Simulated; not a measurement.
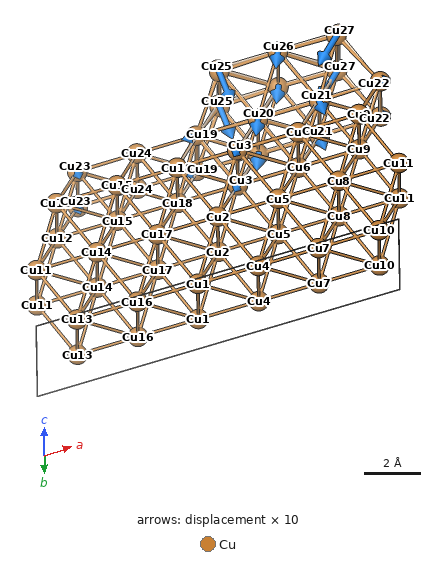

This is a constrained relaxation of a slab of composition Cu (cut from the Fm-3m phase). The starting structure is drawn faded, the final one solid; blue arrows show the displacements, magnified 10 times.

The picture is a ball-and-stick view of the 1 × 2 repeat of the cell, outlined in the plane, without the vacuum (origin shifted), seen from a free direction.

Case: stripe over 3 of 6 cells, two steps. 12 atoms are held fixed.

The calculation used DFT PBEsol, scalar-relativistic, plane waves, PAW. (plane-wave cutoff 420 eV; k-point mesh 3 × 18 × 1; occupations gaussian; smearing width 0.1 eV; no spin polarisation; dipole correction; atoms relaxed in a fixed cell; force threshold 0.02 eV/Å; at most 45 steps)

> Describe the change and its energy.

The energy falls by 0.102 eV per cell of the calculation in 4 geometry steps. The largest force component left free by the constraints goes from 0.49 to 0.0026 eV/Å. The atom that moves furthest is Cu25 (0.16 Å at 19° to the normal (−c side)). The cell doesn't change. Among the contacts that change: Cu20–Cu25 2.520 → 2.424 Å, Cu21–Cu27 2.520 → 2.433 Å, Cu19–Cu25 2.520 → 2.448 Å, Cu26–Cu27 2.520 → 2.464 Å. Cost: 15 min on 4 threads of Intel(R) Xeon(R) Platinum 8488C (Sapphire Rapids) (shared host), peak memory 5.5 GiB.
